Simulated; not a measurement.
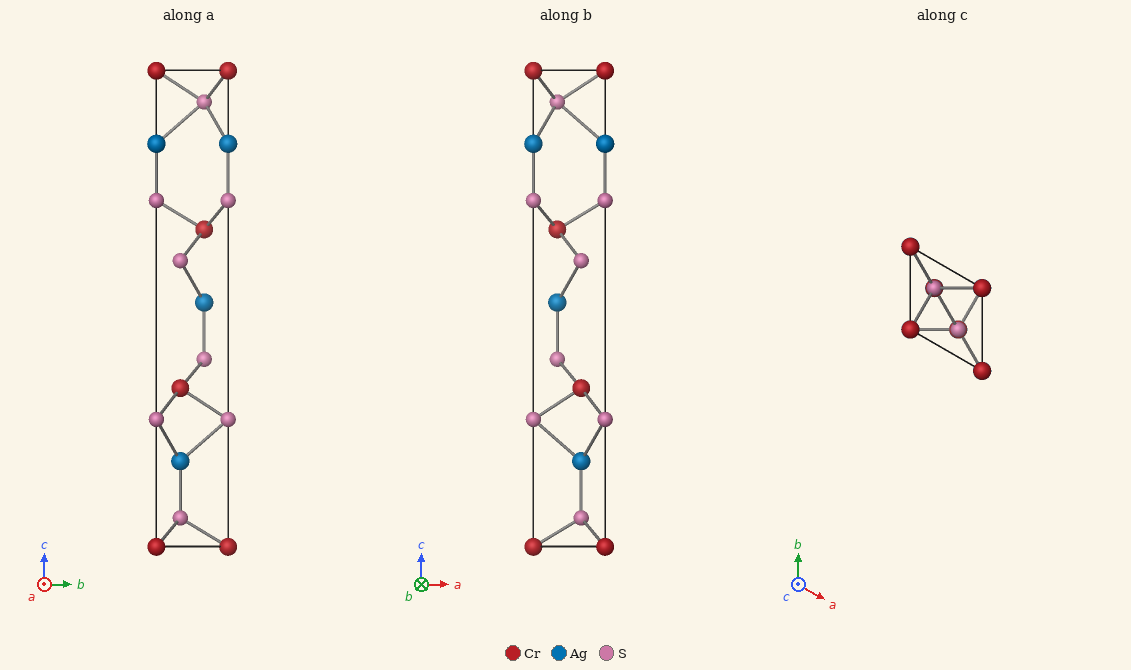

Ball-and-stick representation of a periodic structure, projected along the a axis, along the b axis and along the c axis. Atoms at the boundary of the conventional unit cell (the box) are drawn once for each face, edge or corner they touch.

Treated as bonds: Ag–S up to 3.24 Å, Cr–S up to 3.05 Å (cut-off distances).

The composition is CrAgS$_{2}$.

Describe the coordination of Ag.

Answer. Each Ag has four S.

Does the bonding give isolated units, chains, sheets or a framework?

Answer. The bonds build a three-dimensional framework.

Its origin is a measured structure from the Crystallography Open Database. The picture shows the end point of a geometry optimisation with the program, DFT PBE, scalar-relativistic, plane waves, PAW.

Time and hardware: the PBE cell relaxation behind this (4 atoms in its input) needed 11 min (wall time) on one thread of Arm Neoverse V1, with a peak memory of 0.83 GiB. The host was shared with other jobs. The program was a development build.
